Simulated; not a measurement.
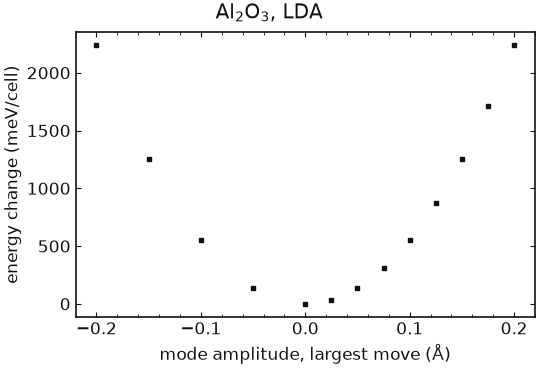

The plot gives the computed energy change against mode amplitude for Al₂O₃, space group R3m (No. 160).

The given structure:
```yaml
crystal:
  lattice:
    - [-2.98821, 0.00000, 0.00000]
    - [0.00000, 5.17573, 0.00000]
    - [1.49411, -0.86262, -5.71797]
  atoms:
    - { symbol: Al, position: [0.78947, 0.59649, 0.57894] }
    - { symbol: Al, position: [0.28947, 0.09649, 0.57894] }
    - { symbol: Al, position: [0.54001, 0.84667, 0.08002] }
    - { symbol: Al, position: [0.04001, 0.34667, 0.08002] }
    - { symbol: O, position: [0.54221, 0.51407, 0.08442] }
    - { symbol: O, position: [0.04221, 0.01407, 0.08442] }
    - { symbol: O, position: [0.37316, 0.79105, 0.74633] }
    - { symbol: O, position: [0.87316, 0.29105, 0.74633] }
    - { symbol: O, position: [0.70965, 0.90322, 0.41930] }
    - { symbol: O, position: [0.20965, 0.40322, 0.41930] }
```

Displacement pattern for amplitude 1 (x, y, z for each atom, in the order of the cell):
| atom | x | y | z |
| --- | --- | --- | --- |
| Al1 | 0.00 | −0.39 | 0.02 |
| Al2 | 0.00 | 0.39 | −0.02 |
| Al3 | 0.00 | −0.10 | −0.05 |
| Al4 | 0.00 | 0.10 | 0.05 |
| O5 | 0.00 | 0.17 | −0.24 |
| O6 | 0.00 | −0.17 | 0.24 |
| O7 | 0.00 | 0.52 | 0.86 |
| O8 | 0.00 | −0.52 | −0.86 |
| O9 | 0.00 | −0.72 | −0.66 |
| O10 | 0.00 | 0.72 | 0.66 |

Computed with an electronic-structure code: a normal mode of the cell frozen into a crystal at growing amplitude, by plane-wave density functional theory with PAW datasets, free energies less that of the undisturbed cell, pressure positive in compression; scalar-relativistic. Level: LDA, no spin polarisation.

wave cutoff 420 eV; k mesh 8×6×8; occupations Gaussian; smearing width 0.05 eV; k shift (0, 0, 0) (mesh steps); start relaxed.

The points at mode amplitude −0.15, −0.05, 0.1 and 0.2 follow from computed ones by symmetry.

From this curve and the settings, what does the calculation give for the force along the mode, pressure and gap on the k mesh at the same points?

The force along the mode falls from 22.6 eV/Å at mode amplitude −0.200 Å to −22.6 eV/Å at 0.200 Å, and changes sign near 0.000 Å. The pressure goes from 5.304 GPa at mode amplitude −0.200 Å to 5.304 GPa at 0.200 Å, not monotonically, with a low of −0.009 GPa at 0.000 Å. The gap on the k mesh stays open and runs from 3.459 eV at mode amplitude −0.200 Å to 3.459 eV at 0.200 Å, with its largest value, 4.358 eV, at 0.000 Å.

| mode amplitude, largest move (Å) | force along the mode (eV/Å) | pressure (GPa) | gap on the k mesh (eV) |
| --- | --- | --- | --- |
| −0.200 | 22.6 | 5.304 | 3.459 |
| −0.150 | 16.8 | 2.943 | 3.825 |
| −0.100 | 11.1 | 1.291 | 4.109 |
| −0.050 | 5.5 | 0.314 | 4.293 |
| 0.000 | 0.0 | −0.009 | 4.358 |
| 0.025 | −2.8 | 0.071 | 4.342 |
| 0.050 | −5.5 | 0.314 | 4.293 |
| 0.075 | −8.3 | 0.719 | 4.215 |
| 0.100 | −11.1 | 1.291 | 4.109 |
| 0.125 | −14.0 | 2.030 | 3.978 |
| 0.150 | −16.8 | 2.943 | 3.825 |
| 0.175 | −19.7 | 4.032 | 3.651 |
| 0.200 | −22.6 | 5.304 | 3.459 |

Time and hardware: 9 of the runs behind this (LDA single point; inputs of 10 atoms) took 7.6 to 11 s of wall time each (median 8.6 s), on 2 threads of virtual AMD Turin (Zen 5). Launch command: `dft run input.yaml --threads 2 --pin off --max-ram 5120MiB --backend cpu --events-out ev --progress --plain --runs-dir out`. The hosts were shared, so the times are rough. The program was a development build.
